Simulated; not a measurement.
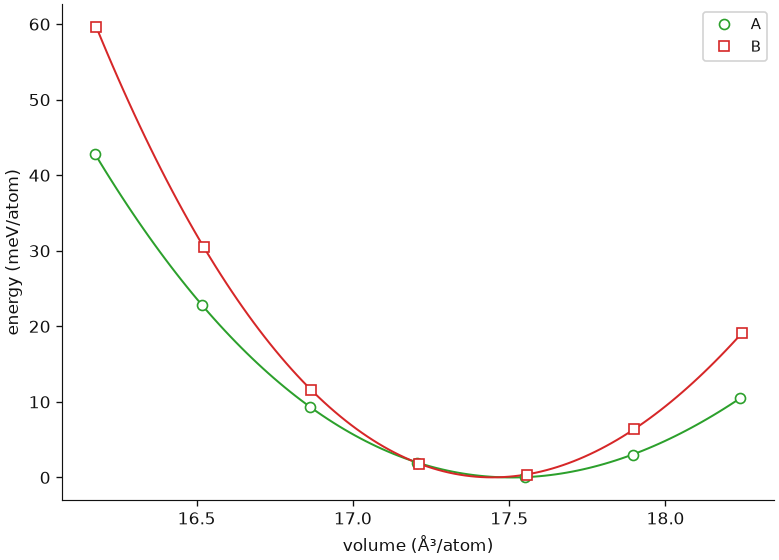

The figure compares two calculations of the energy against volume, each curve from its own zero. The first is for ZrRu, space group Pm-3m (No. 221).

The cell holds 2 atoms.

Method: all-electron LAPW DFT, no spin polarisation; energies at scaled volumes of the given cell, shape and fractions fixed, counted from the fit's minimum, third-order Birch-Murnaghan fit. Level: PBE.

- k mesh: 8×8×8
- occupations: Fermi–Dirac
- smearing width: 0.05 eV
- potentials: all electron LAPW, scalar relativistic
- program settings: basis error eV/atom 0.0005

In the second, Ru is replaced by Cu on all its sites, which gives ZrCu in the same structure.

### Which of A and B is the second calculation, and what did the change do?

A. The equilibrium volume hardly changes (17.45 and 17.51 Å³/atom) and the bulk modulus falls from 181 to 118 GPa (−35 %).

V0 and the bulk modulus come from third-order Birch–Murnaghan fits.

Run times: of two timed runs behind this (PBE equation of state; inputs of 2 atoms), the shorter took 2.1 min of wall time and the longer 2.8 min, on one thread of Intel Xeon Platinum 8259CL (Skylake/Cascade Lake) or Intel Xeon at 2.5 GHz (Skylake/Cascade Lake). The hosts were shared, and the program was a development build.
